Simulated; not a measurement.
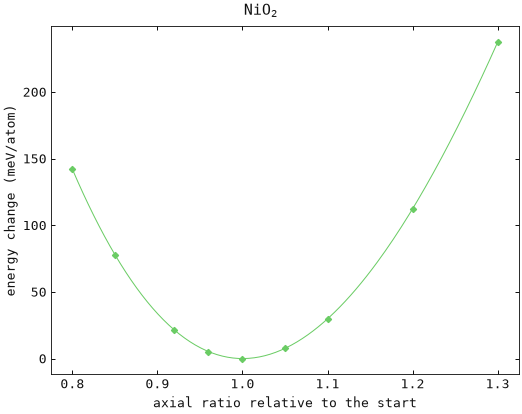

The figure shows the energy change against relative axial ratio for NiO₂, space group P6_3/mmc (No. 194).

Starting cell:
```xyz
6
Lattice="2.7833 0.0000 0.0000 -1.3917 2.4104 0.0000 0.0000 0.0000 10.8430" Properties=species:S:1:pos:R:3 pbc="T T T"
Ni    0.0000    0.0000    0.0000
Ni    0.0000    0.0000    5.4215
O     1.3917    0.8035    0.9335
O     1.3917    0.8035    4.4880
O     0.0000    1.6070    9.9095
O     0.0000    1.6070    6.3550
```

Computed with an electronic-structure code: deformation of a crystal at fixed volume, lengths along the axis scaled against those across it, fractional coordinates fixed, by plane-wave density functional theory with PAW datasets, free energies less that of the undisturbed cell, pressure positive in compression; scalar-relativistic. Level: PBEsol, no spin polarisation.

wave cutoff 420 eV; k mesh 12×12×4; occupations Gaussian; smearing width 0.05 eV; k shift (0, 0, 0) (mesh steps); start relaxed; path axial; axis direction (0, 0, 1) (Cartesian unit vector).

From this curve and the settings, what does the calculation give for the pressure and gap on the k mesh at the same points?

The pressure rises from −11.8 GPa at relative axial ratio 0.80 to 12.7 GPa at 1.30, and changes sign near 1.00. The gap on the k mesh stays open and runs from 0.545 eV at relative axial ratio 0.80 to 1.469 eV at 1.30, with its largest value, 1.498 eV, at 1.20.

```csv
axial ratio relative to the start,pressure (GPa),gap on the k mesh (eV)
0.80,-11.8,0.545
0.85,-8.6,0.730
0.92,-4.4,0.966
0.96,-2.1,1.067
1.00,0.0,1.158
1.05,2.6,1.262
1.10,4.9,1.359
1.20,9.1,1.498
1.30,12.7,1.469
```

Limits of the calculation: run without spin, though Ni often carries a moment; the atomic fractions, and in a volume scan the shape, are frozen while scaling, which makes layered, chain and framework solids too stiff.

Time and hardware: 9 of the runs behind this (PBEsol single point; inputs of 6 atoms) took 18 to 29 s of wall time each (median 22 s), on one thread of Intel Xeon at 2.5 GHz (Skylake/Cascade Lake). Launch command: `dft run input.yaml --threads 1 --pin off --max-ram 2560MiB --backend cpu --events-out ev --progress --plain --runs-dir out`. The hosts were shared, and the program was a development build.
